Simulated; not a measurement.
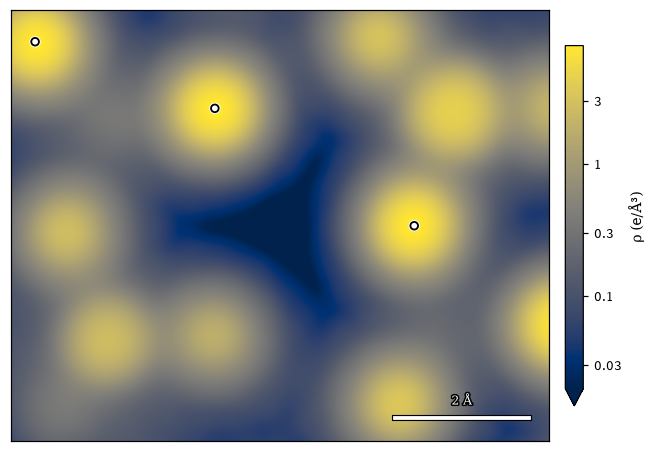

A point defect in LiNbO3, in a 40-site supercell (relaxed): valence pseudo-density, on a plane through the defect site (centre) and two of its neighbours; periodic copies of the defect may show near the edges. Circles mark nuclei.

Host space group R-3c; k mesh 3×3×3, Gaussian smearing of 0.05 eV; spin-polarised. The whole host distorts in the relaxation (its database cell isn't a minimum at this level), so more than the defect changes. Periodic copies of the defect are only 7.4 Å apart, so its states may overlap. The defect started at one place with small seeded moments; other sites and spin states weren't tried.

Computed with DFT PBE, scalar-relativistic, plane waves, PAW.

Which defect is it: a lithium vacancy, a niobium vacancy or interstitial Li?

Answer. A lithium vacancy: the site holds no atom, and the density that its bonds or shells gave is missing. Counted by group (filled d shells left out), the cell holds 1 valence electron fewer than the perfect one, and a moment of 1.0 μB.

Run times: 5.2 min (neutral defect) and 8.2 s (perfect supercell), on 4 threads of Arm Neoverse V1, on a shared host.
